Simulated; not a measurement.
System: CsCl-type RbBr, space group Pm-3m (No. 221), 2 atoms in the cell, relaxed with r2SCAN; cubic a = 4.124 Å. Starting point: r2SCAN, built-in PAW set, no spin polarisation, no spin-orbit coupling, 4×4×4 k mesh, 500 eV cutoff, fixed occupations. Many-body step: G0W0 with empty bands 113, screening cutoff 80 eV and frequency treatment contour deformation.

In r2SCAN the smallest gap over these k points is 4.83 eV, with direct gaps of 4.99 eV at Γ, 5.92 eV at M and 7.68 eV at X.

### What does G0W0 give?

Over the k points that were corrected, the smallest gap goes from 4.83 eV in r2SCAN (M to Γ) to 6.58 eV in G0W0 (M to Γ), a change of +1.75 eV (+36 %). Counted from the valence top, the lowest empty level moves by +1.75 eV at Γ, +1.92 eV at M and +2.18 eV at X; over the 6 points that were corrected the shifts run from +1.75 to +2.18 eV: a spread of 0.43 eV on a mean of 1.94 eV, so one scissor shift describes this level only roughly. The quasiparticle weight (renormalisation factor) lies between 0.82 and 0.87 for the top filled and first empty levels.

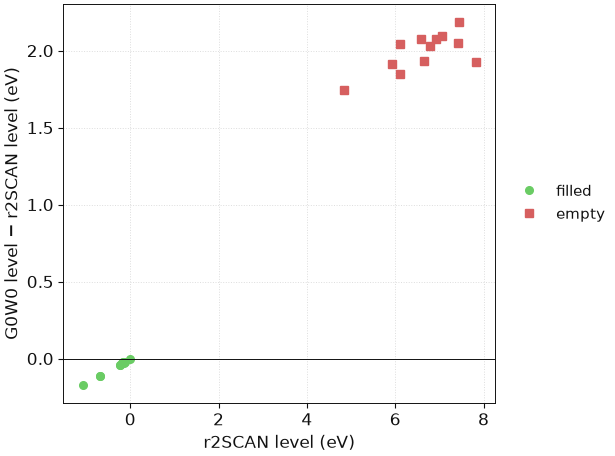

Change of each level from r2SCAN to G0W0 against its r2SCAN energy, both sets counted from their own valence top.

| k point | r2SCAN direct gap (eV) | G0W0 direct gap (eV) |
| --- | --- | --- |
| Γ | 4.99 | 6.76 |
| M | 5.92 | 7.84 |
| X | 7.68 | 9.90 |

Spin-orbit coupling is left out, which matters for Br. The PAW data sets were made with another functional. The usual form of RbBr is rocksalt. Bands, cutoffs and mesh are finite, so these values aren't at the basis limit.

Time and hardware: the run behind this (2 atoms in its input) took 12 s of wall time on 2 threads of Arm Neoverse V1, with a peak memory of 0.44 GiB. Launch command: `dft run input.yaml --threads 2 --pin off --max-ram 3686MiB --backend cpu --events-out ev --progress --plain --runs-dir out`. The host was shared with other jobs. The program was a development build.
